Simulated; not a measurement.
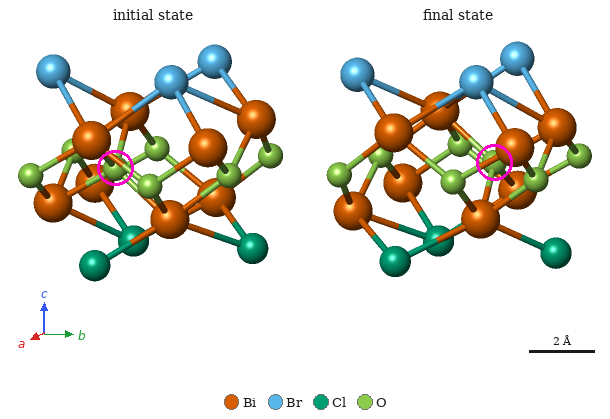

The two relaxed end points of a path for a defect cell of composition Bi₈Br₄Cl₄O₇ (cell charge +2) with an O vacancy (23 atoms in the cell). The picture is a ball-and-stick view of the atoms within 4.9 Å of the middle of the path, seen slightly off an axis. The moving atom is ringed, with any periodic copies. Bonds to atoms that aren't drawn are left out.

Method: DFT PBE, scalar-relativistic, plane waves, PAW.

Input
```yaml
crystal:
  lattice:
    - [0.0, -7.85418204, 0.0]
    - [-7.85418204, 0.0, 0.0]
    - [0.0, 0.0, -8.8208691686]
  atoms:
    - { symbol: Bi, position: [0.25, 0.2345531423, 0.1623565126] }
    - { symbol: Bi, position: [0.75, 0.2558043578, 0.1332484106] }
    - { symbol: Bi, position: [0.25, 0.7654468577, 0.1623565126] }
    - { symbol: Bi, position: [0.75, 0.7441956422, 0.1332484106] }
    - { symbol: Bi, position: [0.5179524185, 0.5, 0.8301568224] }
    - { symbol: Bi, position: [-0.0179524185, 0.5, 0.8301568224] }
    - { symbol: Bi, position: [0.4911754342, 0.0, 0.8583452926] }
    - { symbol: Bi, position: [0.0088245658, 0.0, 0.8583452926] }
    - { symbol: Br, position: [0.4998205075, 0.5, 0.3173697523] }
    - { symbol: Br, position: [0.0001794925, 0.5, 0.3173697523] }
    - { symbol: Br, position: [0.4896353161, 0.0, 0.3274491974] }
    - { symbol: Br, position: [0.0103646839, 0.0, 0.3274491974] }
    - { symbol: Cl, position: [0.25, 0.2498011573, 0.7010148989] }
    - { symbol: Cl, position: [0.75, 0.2691064209, 0.6872887641] }
    - { symbol: Cl, position: [0.25, 0.7501988427, 0.7010148989] }
    - { symbol: Cl, position: [0.75, 0.7308935791, 0.6872887641] }
    - { symbol: O, position: [0.75, 0.5, 0.9826111135] }
    - { symbol: O, position: [0.25, 0.0, 1.0095208519] }
    - { symbol: O, position: [0.75, 0.0, 0.9941772269] }
    - { symbol: O, position: [0.4889625943, 0.2616322942, 0.9958700781] }
    - { symbol: O, position: [0.0110374057, 0.2616322942, 0.9958700781] }
    - { symbol: O, position: [0.4889625943, 0.7383677058, 0.9958700781] }
    - { symbol: O, position: [0.0110374057, 0.7383677058, 0.9958700781] }
total_charge: 2
basis:
  ecutwfc: 420
kpoints:
  mp_grid: { grid: [4, 4, 4] }
hamiltonian:
  xc: pbe
scf:
  occupations: { method: gaussian, width: 0.05 }
output:
  forces: true
neb:
  images: 5
  f_tol: 0.05
  max_iterations: 60
  order_check: false
  final_atoms:
    - { symbol: Bi, position: [0.23455313, 0.25, 0.1623564494] }
    - { symbol: Bi, position: [0.76544687, 0.25, 0.1623564494] }
    - { symbol: Bi, position: [0.2558043771, 0.75, 0.1332484459] }
    - { symbol: Bi, position: [0.7441956229, 0.75, 0.1332484459] }
    - { symbol: Bi, position: [0.5, 0.5179524226, 0.8301568454] }
    - { symbol: Bi, position: [0.0, 0.491175428, 0.8583452899] }
    - { symbol: Bi, position: [0.5, -0.0179524226, 0.8301568454] }
    - { symbol: Bi, position: [0.0, 0.008824572, 0.8583452899] }
    - { symbol: Br, position: [0.5, 0.4998205258, 0.3173697547] }
    - { symbol: Br, position: [0.0, 0.4896353174, 0.3274491534] }
    - { symbol: Br, position: [0.5, 0.0001794742, 0.3173697547] }
    - { symbol: Br, position: [0.0, 0.0103646826, 0.3274491534] }
    - { symbol: Cl, position: [0.2498011722, 0.25, 0.7010149745] }
    - { symbol: Cl, position: [0.7501988278, 0.25, 0.7010149745] }
    - { symbol: Cl, position: [0.269106455, 0.75, 0.687288742] }
    - { symbol: Cl, position: [0.730893545, 0.75, 0.687288742] }
    - { symbol: O, position: [0.7383677064, 0.4889626198, 0.9958700787] }
    - { symbol: O, position: [0.2616322936, 0.0110373802, 0.9958700787] }
    - { symbol: O, position: [0.7383677064, 0.0110373802, 0.9958700787] }
    - { symbol: O, position: [0.2616322936, 0.4889626198, 0.9958700787] }
    - { symbol: O, position: [0.0, 0.25, 1.0095207825] }
    - { symbol: O, position: [0.5, 0.75, 0.9826111414] }
    - { symbol: O, position: [0.0, 0.75, 0.9941772572] }
  climbing: immediate
```

Launched with:
```bash
dft run input.yaml --threads 4 --pin off --max-ram 9216MiB --backend cpu --events-out ev --progress --plain --runs-dir out
```

### Predict the minimum-energy path and its barrier.

The two ends have the same energy, and the highest point, image 3, lies 0.53 eV above the start. It is a vacancy jump: a nearby atom moves into the empty site and leaves its own site empty. An O atom travels furthest, 2.53 Å from end to end, along [−1 1 0], on a straight line. At the highest image its nearest neighbour (Bi) is 2.08 Å away, against 2.38 Å at the start, and the surrounding atoms stand up to 0.22 Å off the mean of their end positions. The band converged in 9 iterations. The largest component of the band force went from 0.76 to 0.046 eV/Å. The climbing image converged on the top of the path. Its curvatures weren't checked.

Energies of the converged images:

```json
{"image": "0", "path (Å)": "0.00", "E (eV)": "0.000"}
{"image": "1", "path (Å)": "0.50", "E (eV)": "0.130"}
{"image": "2", "path (Å)": "0.99", "E (eV)": "0.403"}
{"image": "3", "path (Å)": "1.49", "E (eV)": "0.532"}
{"image": "4", "path (Å)": "1.99", "E (eV)": "0.403"}
{"image": "5", "path (Å)": "2.48", "E (eV)": "0.130"}
{"image": "6", "path (Å)": "2.98", "E (eV)": "0.000"}
```

The geometry at the top of the path:

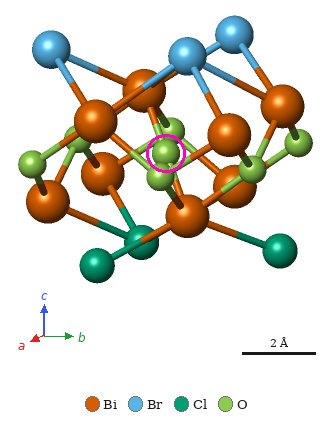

Limits of the set-up: the periodic images lie only 7.9 Å apart, so the values are limited by the cell's size; the cell is charged, on a uniform background, and energies carry no finite-size correction.

The PBE path search behind this (23 atoms in its input) needed 21 min (wall time) on 4 threads (processor not recorded). The program was a development build.
